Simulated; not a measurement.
## Geometry relaxation of Al18As18N (part 5 of 5)

The same run, continued: Al18As18N (defect cell, 37 atoms in the cell); DFT PBE, scalar-relativistic, plane waves, PAW, spin-polarised; cutoff 420 eV, 2×2×2 k-mesh, Gaussian smearing of 0.01 eV, collinear spins. The structure derives from a Materials Project entry. It belongs to a series of runs on one base structure; here: N interstitial, charge +0, atoms relaxed at the host's cell.

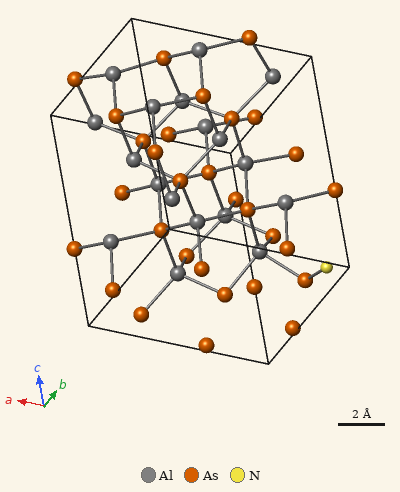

*The geometry at step 15 of the log (ball-and-stick view of the cell of the calculation, seen at an oblique angle).*

Trajectory as extended XYZ, continued
```
37
Lattice="6.0625 -3.5002 6.6412 0.0000 7.0003 6.6412 -6.0625 -3.5002 6.6412" Properties=species:S:1:pos:R:3:forces:R:3 step=9 energy=-97483.54898
Al   -1.9525   -1.1113    6.7213    0.1196   0.1325   0.0486
Al    1.9591   -1.1749   13.2726    0.0224  -0.0056  -0.0183
Al    1.9255   -1.1060    6.7436    0.0111   0.0954  -0.0695
Al   -0.0087   -5.1216   13.2965   -0.1504   0.2566  -0.1452
Al   -0.0185    2.2713    6.7964    0.0278   0.0922   0.0535
Al   -0.0509    2.3123   13.2798    0.0463   0.1396   0.0494
Al    4.1106    2.4658   13.3286    0.2885   0.6535   0.2889
Al   -1.9699   -1.1256   13.2611   -0.0553  -0.0840   0.0435
Al   -4.3515    2.6054   13.3855    0.5595   0.1278   0.1597
Al    0.0026   -2.3365   10.0775    0.0029   0.0538   0.0347
Al   -2.0342    1.1735   10.0790   -0.0034  -0.0134  -0.0638
Al    4.0636   -2.3382   10.0068   -0.0423   0.0019   0.0012
Al   -4.0342   -2.3301   10.0209   -0.0653   0.0230  -0.0065
Al    2.0394    1.1784   10.0288    0.0316  -0.0297  -0.0044
Al    2.0521    1.2010   16.5697   -0.3014  -0.1951   0.1296
Al    0.0023    4.7157   10.0200    0.0324  -0.0159  -0.0181
Al    0.0284   -2.2827   16.4684   -0.0652  -0.1520   0.0155
Al   -1.9737    1.1912   16.5245   -0.1468  -0.0159   0.2159
As   -2.0046   -1.1505    9.2063    0.0100   0.0030   0.0202
As   -3.9935    2.3644    9.1155    0.0185   0.0118   0.0238
As    2.0207   -1.1592    9.2134   -0.0202  -0.0001   0.0173
As    0.0081    2.3089    2.5144    0.0559  -0.0613  -0.1609
As   -0.0005    2.3496    9.2450   -0.0364   0.0288   0.0541
As    0.0362   -4.6309    9.1197   -0.0232   0.0097   0.0294
As   -2.0338   -1.1683    2.5395    0.1913   0.1808  -0.2594
As    4.0301    2.3499    9.1139   -0.0043   0.0151   0.0003
As    2.0361   -1.1510    2.5485   -0.0048  -0.0043  -0.1399
As   -0.0169   -2.4949   12.5540    0.0065  -0.0198  -0.0186
As   -2.1738    1.2415   12.5469   -0.0407   0.0018  -0.0201
As   -2.0225    1.2068    5.8499    0.0029   0.0147   0.0231
As    2.0140    1.2161    5.8632   -0.0239   0.0617   0.0463
As    2.0462    1.1926   12.5035    0.0248  -0.0430  -0.0308
As   -3.8591   -2.2029    5.7354   -0.2352  -0.0696   0.1555
As   -0.0033   -2.3327    5.8568   -0.0565   0.0118   0.0345
As   -0.0274    4.5482    5.6957   -0.0323   0.4191  -0.0631
As    3.8309   -2.2051    5.7128    0.2601  -0.1496   0.1587
N    -0.1123   -0.4798   -0.0290   -0.4045  -1.4754  -0.5854
37
Lattice="6.0625 -3.5002 6.6412 0.0000 7.0003 6.6412 -6.0625 -3.5002 6.6412" Properties=species:S:1:pos:R:3:forces:R:3 step=10 energy=-97483.87430
Al   -1.9458   -1.0979    6.7272    0.0723   0.1576   0.0424
Al    1.9603   -1.1765   13.2738    0.0630  -0.0129   0.0050
Al    1.9267   -1.0964    6.7410   -0.0193   0.1364  -0.0464
Al   -0.0187   -5.1233   13.2772   -0.0339   0.5449  -0.0167
Al   -0.0189    2.2924    6.8091   -0.0025   0.2218  -0.0819
Al   -0.0469    2.3264   13.2882    0.0511   0.0978   0.0477
Al    4.1069    2.5040   13.3577    0.0525   0.4874   0.2036
Al   -1.9724   -1.1321   13.2667   -0.0499  -0.0736   0.0273
Al   -4.2991    2.6120   13.3942    0.1872   0.1779   0.0684
Al    0.0021   -2.3320   10.0836   -0.0027   0.0410   0.0039
Al   -2.0360    1.1723   10.0750   -0.0112   0.0094  -0.0692
Al    4.0621   -2.3396   10.0056   -0.0311   0.0420   0.0353
Al   -4.0399   -2.3299   10.0216   -0.0488   0.0480   0.0119
Al    2.0422    1.1765   10.0292    0.0149   0.0007  -0.0183
Al    2.0414    1.1958   16.5842   -0.2476  -0.1706   0.0723
Al   -0.0016    4.7228   10.0181    0.0291  -0.0372  -0.0042
Al    0.0242   -2.2976   16.4596   -0.0362  -0.1903   0.0484
Al   -1.9874    1.1937   16.5451   -0.0832  -0.0389   0.1497
As   -2.0056   -1.1506    9.2106    0.0008  -0.0132   0.0216
As   -3.9968    2.3634    9.1195    0.0083   0.0119   0.0059
As    2.0186   -1.1588    9.2141   -0.0113  -0.0112   0.0071
As    0.0065    2.2952    2.4948    0.0322  -0.0514  -0.1723
As   -0.0018    2.3542    9.2549   -0.0195   0.0143   0.0772
As    0.0282   -4.6315    9.1301   -0.0357   0.0131   0.0442
As   -2.0423   -1.1673    2.5356    0.1593   0.1458  -0.0991
As    4.0296    2.3539    9.1190   -0.0116   0.0186   0.0193
As    2.0362   -1.1496    2.5431   -0.0445   0.0103  -0.0579
As   -0.0164   -2.4958   12.5557   -0.0218  -0.0084  -0.0034
As   -2.1674    1.2370   12.5437   -0.0563  -0.0096  -0.0050
As   -2.0164    1.2165    5.8517   -0.0019  -0.0103   0.0273
As    2.0062    1.2287    5.8671   -0.0223   0.0295   0.0383
As    2.0507    1.1921   12.5032    0.0974  -0.0001   0.0027
As   -3.8618   -2.1942    5.7495   -0.2848  -0.1360   0.1406
As   -0.0058   -2.3248    5.8587   -0.0358   0.0257   0.0106
As   -0.0267    4.5877    5.6909    0.0372  -0.6620  -0.5203
As    3.8346   -2.2015    5.7307    0.2205  -0.1550   0.1104
N    -0.1049   -0.6350   -0.1441    0.0860  -0.6535  -0.1263
37
Lattice="6.0625 -3.5002 6.6412 0.0000 7.0003 6.6412 -6.0625 -3.5002 6.6412" Properties=species:S:1:pos:R:3:forces:R:3 step=11 energy=-97484.15139
Al   -1.9523   -1.0939    6.7307    0.0364   0.1399   0.0201
Al    1.9750   -1.1588   13.2850    0.1077   0.0160   0.0064
Al    1.9295   -1.0900    6.7395   -0.0076   0.1384  -0.0367
Al   -0.0168   -4.9932   13.2565   -0.0229   0.7005   0.0842
Al   -0.0218    2.2874    6.8168   -0.0076   0.2335  -0.1683
Al   -0.0365    2.3400   13.3066    0.0481   0.0784   0.0272
Al    4.1378    2.5192   13.3750    0.1320   0.4273   0.0792
Al   -1.9849   -1.1255   13.2821   -0.1152  -0.0591   0.0412
Al   -4.2700    2.5832   13.3772   -0.0405   0.2272   0.0772
Al   -0.0030   -2.3182   10.0851    0.0063   0.0109  -0.0551
Al   -2.0390    1.1744   10.0743   -0.0071   0.0146  -0.0673
Al    4.0487   -2.3435   10.0057   -0.0188   0.0580   0.0307
Al   -4.0462   -2.3342   10.0224   -0.0363   0.0454  -0.0033
Al    2.0448    1.1818   10.0436    0.0047   0.0026  -0.0165
Al    2.0266    1.1949   16.6101   -0.2446  -0.1500   0.0366
Al   -0.0096    4.7236   10.0179    0.0438  -0.0351   0.0166
Al    0.0180   -2.3239   16.4104   -0.0270  -0.2537   0.1325
Al   -2.0004    1.1988   16.5825   -0.0531  -0.0341   0.1043
As   -2.0143   -1.1479    9.2139   -0.0010  -0.0142   0.0299
As   -4.0008    2.3677    9.1302    0.0074   0.0067  -0.0144
As    2.0134   -1.1493    9.2161   -0.0127  -0.0223   0.0197
As   -0.0016    2.2689    2.4753    0.0304   0.0394  -0.1497
As   -0.0018    2.3536    9.2634   -0.0223   0.0108   0.0663
As    0.0150   -4.6272    9.1510   -0.0245   0.0150   0.0500
As   -2.0551   -1.1727    2.5398    0.2207   0.1576  -0.0552
As    4.0253    2.3652    9.1331   -0.0041   0.0050  -0.0082
As    2.0296   -1.1541    2.5370   -0.0631   0.0151  -0.0341
As   -0.0144   -2.4529   12.5579   -0.0088   0.0139  -0.0112
As   -2.1533    1.2386   12.5442   -0.0923   0.0080  -0.0068
As   -2.0190    1.2151    5.8523   -0.0071  -0.0408   0.0427
As    2.0039    1.2314    5.8690   -0.0064  -0.0170   0.0339
As    2.0704    1.2110   12.5187    0.1417  -0.0123   0.0044
As   -3.8858   -2.1976    5.7781   -0.2305  -0.1378   0.0691
As   -0.0092   -2.3161    5.8611   -0.0220   0.0101   0.0172
As   -0.0223    4.5221    5.6250    0.0389  -1.5450  -0.8353
As    3.8563   -2.2017    5.7699    0.2209  -0.1801   0.0368
N    -0.0720   -0.7857   -0.2714    0.0365   0.1266   0.4357
37
Lattice="6.0625 -3.5002 6.6412 0.0000 7.0003 6.6412 -6.0625 -3.5002 6.6412" Properties=species:S:1:pos:R:3:forces:R:3 step=13 energy=-97484.76242
Al   -1.9900   -1.1151    6.7270   -0.0310  -0.0312   0.0314
Al    2.0438   -1.0899   13.3091    0.0011   0.0519  -0.0256
Al    1.9693   -1.1039    6.7255    0.0581  -0.0240   0.0157
Al   -0.0071   -4.6315   13.2247   -0.0440  -0.0086   0.0461
Al   -0.0246    2.2070    6.8310    0.0538  -0.1549   0.0095
Al   -0.0152    2.3486   13.3220    0.0284  -0.0143  -0.0173
Al    4.2638    2.5712   13.4068   -0.0246   0.0763  -0.0794
Al   -2.0594   -1.0770   13.3130   -0.0313   0.0253  -0.0129
Al   -4.3148    2.5807   13.3824    0.0882   0.0132   0.0535
Al   -0.0088   -2.3047   10.0378    0.0038   0.0317   0.0054
Al   -2.0552    1.1861   10.0788    0.0007   0.0169   0.0044
Al    4.0350   -2.3304   10.0069   -0.0181   0.0173   0.0069
Al   -4.0564   -2.3280   10.0095    0.0059   0.0149   0.0120
Al    2.0523    1.1915   10.0708   -0.0165   0.0027   0.0207
Al    1.9931    1.1931   16.6437   -0.0339  -0.0320  -0.0452
Al   -0.0127    4.7253   10.0450   -0.0007  -0.0038   0.0021
Al    0.0040   -2.4065   16.3526   -0.0266   0.0069  -0.0169
Al   -2.0220    1.1991   16.6368   -0.0074  -0.0166   0.0037
As   -2.0290   -1.1347    9.2149   -0.0189  -0.0156  -0.0287
As   -4.0242    2.3664    9.1497   -0.0212   0.0029   0.0195
As    2.0110   -1.1319    9.2141    0.0102  -0.0142  -0.0291
As   -0.0114    2.2389    2.4157    0.0178  -0.0099  -0.0636
As   -0.0054    2.3563    9.2827   -0.0033   0.0033  -0.0015
As   -0.0113   -4.6299    9.1709   -0.0013  -0.0057   0.0127
As   -2.0494   -1.1623    2.5603    0.0555   0.0539   0.0289
As    4.0262    2.3688    9.1537    0.0136   0.0016   0.0015
As    2.0121   -1.1541    2.5479    0.0121   0.0178   0.0019
As   -0.0129   -2.2572   12.5228    0.0150   0.1847  -0.0388
As   -2.1881    1.2814   12.5529   -0.0659   0.0440   0.0052
As   -2.0310    1.1762    5.8581   -0.0280   0.0059  -0.0167
As    2.0074    1.1960    5.8618   -0.0107  -0.0075  -0.0053
As    2.1602    1.2710   12.5486    0.0466   0.0603   0.0213
As   -3.9789   -2.1882    5.8178   -0.1206   0.0549   0.0206
As   -0.0087   -2.3078    5.8859    0.0022  -0.0174  -0.0003
As   -0.0300    4.2093    5.4735    0.0113  -0.4795  -0.3335
As    3.9580   -2.1888    5.8210    0.1110   0.0434   0.0043
N    -0.0257   -1.1345   -0.3897   -0.0313   0.1059   0.3874
37
Lattice="6.0625 -3.5002 6.6412 0.0000 7.0003 6.6412 -6.0625 -3.5002 6.6412" Properties=species:S:1:pos:R:3:forces:R:3 step=15 energy=-97484.88894
Al   -2.0391   -1.1560    6.7059    0.0613   0.0378   0.0291
Al    2.0553   -1.0468   13.3101   -0.0169   0.0131  -0.0481
Al    2.0123   -1.1581    6.7064   -0.0138   0.0393   0.0240
Al   -0.0069   -4.5595   13.2336   -0.0472   0.0457  -0.0284
Al   -0.0120    2.0949    6.7952    0.0142  -0.1152   0.0969
Al   -0.0140    2.3636   13.3174    0.0145  -0.0656  -0.0522
Al    4.2866    2.5570   13.4328    0.0094   0.0067  -0.0546
Al   -2.0752   -1.0438   13.3053   -0.0124  -0.0163  -0.0108
Al   -4.3128    2.5577   13.4300   -0.0148  -0.0108  -0.0133
Al   -0.0124   -2.2794   10.0188    0.0138   0.0389   0.0227
Al   -2.0668    1.2104   10.0597    0.0254   0.0198   0.0193
Al    4.0285   -2.3044   10.0129   -0.0221   0.0217   0.0047
Al   -4.0497   -2.3023   10.0102   -0.0029   0.0012   0.0254
Al    2.0406    1.2106   10.0597   -0.0060   0.0121   0.0174
Al    1.9838    1.2130   16.6463   -0.0018  -0.0358  -0.0149
Al   -0.0133    4.7481   10.0198    0.0168  -0.0833   0.0099
Al   -0.0118   -2.3853   16.3547   -0.0102   0.0404  -0.1154
Al   -2.0044    1.2144   16.6419   -0.0145  -0.0561   0.0222
As   -2.0358   -1.1145    9.1970   -0.0094  -0.0038  -0.0264
As   -4.0420    2.3900    9.1456    0.0010  -0.0067   0.0267
As    2.0135   -1.1155    9.1979    0.0026  -0.0085  -0.0245
As   -0.0127    2.2571    2.4083    0.0166   0.0004   0.0634
As   -0.0122    2.3680    9.2496   -0.0091   0.0442  -0.0148
As   -0.0102   -4.6094    9.1640    0.0023   0.0195   0.0091
As   -2.0590   -1.1293    2.5838   -0.0008   0.0087   0.0190
As    4.0171    2.3890    9.1439    0.0070   0.0021   0.0170
As    2.0354   -1.1299    2.5835   -0.0098   0.0196   0.0024
As   -0.0109   -2.1805   12.5039    0.0103  -0.0267  -0.0003
As   -2.2028    1.3079   12.5416   -0.0019  -0.0005   0.0041
As   -2.0657    1.1460    5.8566   -0.0120   0.0014   0.0114
As    2.0435    1.1446    5.8566    0.0082   0.0191   0.0017
As    2.1765    1.3056   12.5415    0.0027   0.0029   0.0189
As   -4.0456   -2.2128    5.8250   -0.0148  -0.0075  -0.0060
As   -0.0127   -2.3048    5.8706   -0.0094   0.0171  -0.0150
As   -0.0125    4.0991    5.4435    0.0006   0.1771  -0.0344
As    4.0246   -2.2124    5.8248    0.0179   0.0062  -0.0059
N    -0.0132   -1.3419   -0.2124    0.0055  -0.1584   0.0198
37
Lattice="6.0625 -3.5002 6.6412 0.0000 7.0003 6.6412 -6.0625 -3.5002 6.6412" Properties=species:S:1:pos:R:3:forces:R:3 step=16 energy=-97484.89733
Al   -2.0410   -1.1614    6.7021    0.0525   0.0078   0.0223
Al    2.0521   -1.0418   13.3029    0.0056   0.0109  -0.0188
Al    2.0165   -1.1656    6.7021   -0.0335   0.0086   0.0191
Al   -0.0100   -4.5498   13.2393   -0.0178  -0.0036  -0.0172
Al   -0.0096    2.0816    6.7766   -0.0019  -0.0385   0.0259
Al   -0.0128    2.3566   13.3100    0.0024  -0.0246  -0.0086
Al    4.2961    2.5473   13.4391   -0.0701  -0.0110   0.0388
Al   -2.0736   -1.0431   13.3014   -0.0193   0.0036  -0.0034
Al   -4.3177    2.5474   13.4394    0.0438  -0.0069   0.0450
Al   -0.0120   -2.2694   10.0158    0.0029   0.0045  -0.0153
Al   -2.0624    1.2213   10.0550    0.0064  -0.0049   0.0137
Al    4.0222   -2.2955   10.0160   -0.0099   0.0051  -0.0006
Al   -4.0459   -2.2927   10.0160    0.0018  -0.0090   0.0065
Al    2.0341    1.2210   10.0554    0.0051  -0.0065   0.0101
Al    1.9821    1.2177   16.6503   -0.0133  -0.0058  -0.0197
Al   -0.0123    4.7474   10.0091    0.0117  -0.0283  -0.0073
Al   -0.0142   -2.3675   16.3344    0.0012   0.0472  -0.0714
Al   -2.0037    1.2182   16.6489   -0.0002  -0.0121  -0.0065
As   -2.0364   -1.1055    9.1926    0.0013  -0.0021  -0.0098
As   -4.0377    2.3997    9.1394   -0.0101  -0.0048   0.0087
As    2.0127   -1.1061    9.1923   -0.0021  -0.0068  -0.0053
As   -0.0130    2.2642    2.4159    0.0064   0.0214   0.0678
As   -0.0133    2.3751    9.2291   -0.0026   0.0327   0.0130
As   -0.0113   -4.6033    9.1616    0.0051   0.0119   0.0102
As   -2.0622   -1.1206    2.5911   -0.0127   0.0113   0.0184
As    4.0101    2.3995    9.1395    0.0123  -0.0023   0.0002
As    2.0396   -1.1191    2.5924    0.0029   0.0099   0.0145
As   -0.0109   -2.1796   12.4995    0.0043   0.0042   0.0122
As   -2.2073    1.3077   12.5383    0.0209  -0.0005  -0.0123
As   -2.0740    1.1407    5.8574   -0.0038   0.0002   0.0008
As    2.0526    1.1363    5.8584    0.0069   0.0115  -0.0095
As    2.1821    1.3090   12.5377   -0.0155  -0.0037  -0.0024
As   -4.0564   -2.2209    5.8320   -0.0213  -0.0248  -0.0251
As   -0.0126   -2.3096    5.8617   -0.0054   0.0165   0.0049
As   -0.0086    4.0986    5.4223   -0.0004   0.0099   0.0209
As    4.0347   -2.2234    5.8319    0.0212   0.0024  -0.0275
N    -0.0117   -1.4240   -0.1209    0.0253  -0.0234  -0.0921
37
Lattice="6.0625 -3.5002 6.6412 0.0000 7.0003 6.6412 -6.0625 -3.5002 6.6412" Properties=species:S:1:pos:R:3:forces:R:3 step=17 energy=-97484.89953
Al   -2.0336   -1.1643    6.7066   -0.0502  -0.0058  -0.0236
Al    2.0540   -1.0402   13.2966   -0.0116  -0.0191   0.0170
Al    2.0107   -1.1635    6.7067    0.0327  -0.0077  -0.0212
Al   -0.0134   -4.5568   13.2395    0.0167  -0.0048   0.0181
Al   -0.0114    2.0815    6.7799   -0.0034   0.0120  -0.0161
Al   -0.0108    2.3501   13.3106   -0.0047   0.0193   0.0169
Al    4.2937    2.5403   13.4447   -0.0004   0.0240  -0.0029
Al   -2.0789   -1.0414   13.2985    0.0253  -0.0063  -0.0027
Al   -4.3175    2.5407   13.4465    0.0025   0.0201  -0.0231
Al   -0.0118   -2.2670   10.0172   -0.0046  -0.0021   0.0235
Al   -2.0577    1.2208   10.0572   -0.0103   0.0018  -0.0073
Al    4.0204   -2.2911   10.0189    0.0255   0.0008  -0.0006
Al   -4.0450   -2.2922   10.0198   -0.0154   0.0122  -0.0096
Al    2.0359    1.2210   10.0573   -0.0005   0.0026  -0.0046
Al    1.9783    1.2166   16.6466    0.0086  -0.0008   0.0248
Al   -0.0111    4.7434   10.0134   -0.0122   0.0333   0.0082
Al   -0.0118   -2.3539   16.3159    0.0046  -0.0327   0.0221
Al   -2.0038    1.2162   16.6481    0.0029   0.0086   0.0135
As   -2.0358   -1.1057    9.1938    0.0045   0.0029   0.0073
As   -4.0314    2.4013    9.1358    0.0088   0.0043  -0.0164
As    2.0115   -1.1054    9.1939   -0.0031   0.0083   0.0052
As   -0.0116    2.2696    2.4247   -0.0057   0.0075  -0.0195
As   -0.0115    2.3803    9.2327    0.0047  -0.0230  -0.0115
As   -0.0124   -4.5998    9.1637   -0.0039  -0.0069  -0.0141
As   -2.0625   -1.1177    2.5985    0.0098  -0.0104  -0.0105
As    4.0084    2.4019    9.1360   -0.0107  -0.0001  -0.0077
As    2.0381   -1.1179    2.5987   -0.0012  -0.0118  -0.0052
As   -0.0119   -2.1814   12.5042   -0.0048  -0.0083  -0.0075
As   -2.1994    1.3081   12.5367   -0.0339  -0.0008   0.0144
As   -2.0741    1.1379    5.8597    0.0026  -0.0029   0.0027
As    2.0507    1.1381    5.8592   -0.0054  -0.0083   0.0099
As    2.1777    1.3089   12.5374    0.0266  -0.0024   0.0005
As   -4.0559   -2.2278    5.8312    0.0142   0.0080   0.0087
As   -0.0118   -2.3118    5.8651    0.0058  -0.0100   0.0026
As   -0.0096    4.0960    5.4087   -0.0014   0.0096  -0.0084
As    4.0312   -2.2269    5.8313   -0.0148  -0.0064   0.0087
N    -0.0119   -1.4176   -0.1489    0.0026  -0.0045   0.0080
37
Lattice="6.0625 -3.5002 6.6412 0.0000 7.0003 6.6412 -6.0625 -3.5002 6.6412" Properties=species:S:1:pos:R:3:forces:R:3 step=19 energy=-97484.90041
Al   -2.0378   -1.1639    6.7054    0.0004   0.0031  -0.0015
Al    2.0523   -1.0437   13.2982    0.0028   0.0001  -0.0001
Al    2.0144   -1.1642    6.7053   -0.0001   0.0027  -0.0008
Al   -0.0115   -4.5572   13.2418   -0.0008  -0.0050   0.0021
Al   -0.0114    2.0839    6.7776   -0.0005  -0.0060   0.0027
Al   -0.0117    2.3508   13.3109    0.0003   0.0030   0.0014
Al    4.2933    2.5441   13.4441    0.0026  -0.0035  -0.0009
Al   -2.0757   -1.0435   13.2979   -0.0026  -0.0002   0.0002
Al   -4.3174    2.5444   13.4443   -0.0023  -0.0035  -0.0009
Al   -0.0119   -2.2687   10.0180    0.0006  -0.0006  -0.0009
Al   -2.0591    1.2210   10.0576    0.0003  -0.0004  -0.0019
Al    4.0228   -2.2920   10.0182   -0.0019   0.0015   0.0027
Al   -4.0464   -2.2919   10.0183    0.0017   0.0009   0.0025
Al    2.0352    1.2210   10.0573   -0.0001  -0.0010  -0.0013
Al    1.9799    1.2164   16.6485   -0.0025   0.0005  -0.0009
Al   -0.0119    4.7456   10.0153   -0.0004   0.0003   0.0034
Al   -0.0121   -2.3563   16.3189    0.0001   0.0026   0.0022
Al   -2.0037    1.2166   16.6485    0.0032  -0.0002  -0.0011
As   -2.0356   -1.1057    9.1942   -0.0020  -0.0003   0.0015
As   -4.0318    2.4012    9.1357   -0.0024  -0.0012  -0.0011
As    2.0120   -1.1059    9.1942    0.0012   0.0008   0.0007
As   -0.0119    2.2703    2.4237    0.0006  -0.0027  -0.0045
As   -0.0120    2.3792    9.2310    0.0003  -0.0011   0.0045
As   -0.0118   -4.6017    9.1630   -0.0010  -0.0009   0.0001
As   -2.0619   -1.1187    2.5971    0.0046   0.0006  -0.0031
As    4.0078    2.4013    9.1354    0.0030  -0.0009   0.0006
As    2.0379   -1.1188    2.5971   -0.0036   0.0019  -0.0019
As   -0.0117   -2.1848   12.5031   -0.0002   0.0055   0.0004
As   -2.2044    1.3072   12.5387    0.0021   0.0008  -0.0030
As   -2.0738    1.1380    5.8591    0.0020  -0.0005   0.0008
As    2.0507    1.1375    5.8591   -0.0025   0.0004   0.0003
As    2.1807    1.3067   12.5384   -0.0019   0.0028  -0.0027
As   -4.0559   -2.2258    5.8309    0.0046   0.0003   0.0028
As   -0.0118   -2.3113    5.8674    0.0004  -0.0036  -0.0058
As   -0.0101    4.0986    5.4101   -0.0011   0.0143   0.0049
As    4.0327   -2.2258    5.8310   -0.0054  -0.0007   0.0026
N    -0.0120   -1.4136   -0.1492    0.0003  -0.0100  -0.0039
```

Results in brief

| quantity | value |
| --- | --- |
| outcome | converged |
| electrons treated | 329 |
| free energy | −97484.9004 eV |
| Fermi energy | 6.551 eV |
| gap on the k-point mesh | 0.35 eV |
| net moment of the cell | 1.00 μB |
| integrated absolute moment | 1.07 μB |
| final volume | 845.54 Å³ |
| largest force (length of the vector) at the end | 0.015 eV/Å |
| hardware | 4 threads of Intel Xeon (Granite Rapids), 32 GiB of memory available, shared host |
| wall time | 18 min (CPU time 69 min) |
| peak memory | 3.7 GiB |

Warnings of the run: the magnetisation did not meet its threshold; starting moments were lost or changed.
